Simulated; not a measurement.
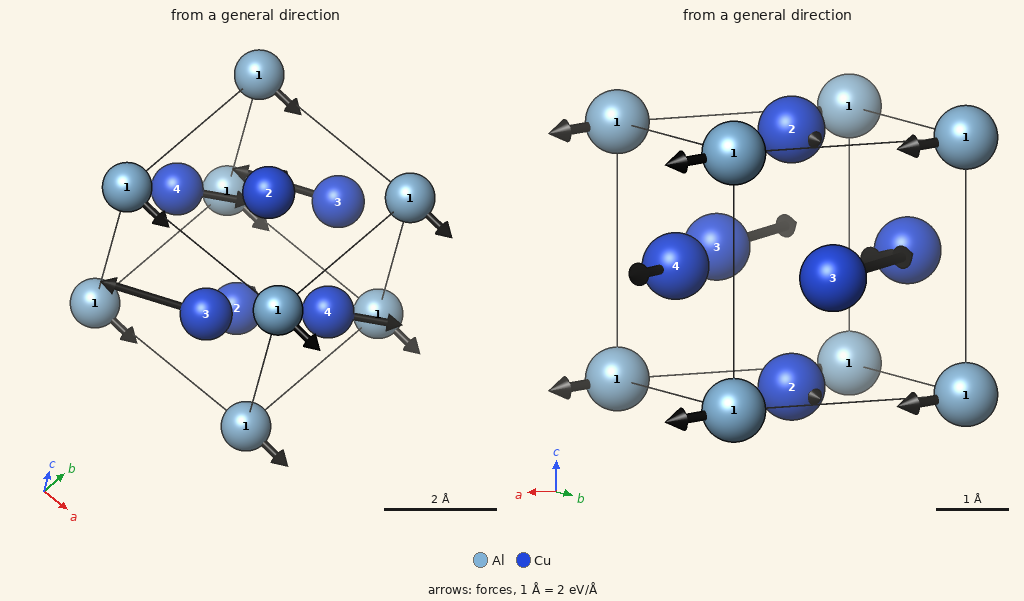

The crystal in a spheres-only representation, seen from two general directions. The parallelepiped is the simulation cell. The arrows are the computed forces on the atoms.

System: AlCu3. Setup: DFT PBE, scalar-relativistic, plane waves, PAW; plane waves to 420 eV, a 10×10×10 k-point grid, Gaussian smearing of 0.1 eV, no spin polarisation.

### Are the atoms in equilibrium?

No. The atoms still feel forces of up to about 3.1 eV/Å, far above a usual threshold of 0.01 to 0.03 eV/Å.

### Which atom carries the strongest force?

Cu3, about 3.1 eV/Å.

The cell started as a structure listed in the Materials Project. The cell was then strained or its atoms displaced on purpose. The program was used for an electronic-structure calculation on it.

The PBE single point behind this (4 atoms in its input) took 50 s of wall time on one thread (processor not recorded). The program was a development build.
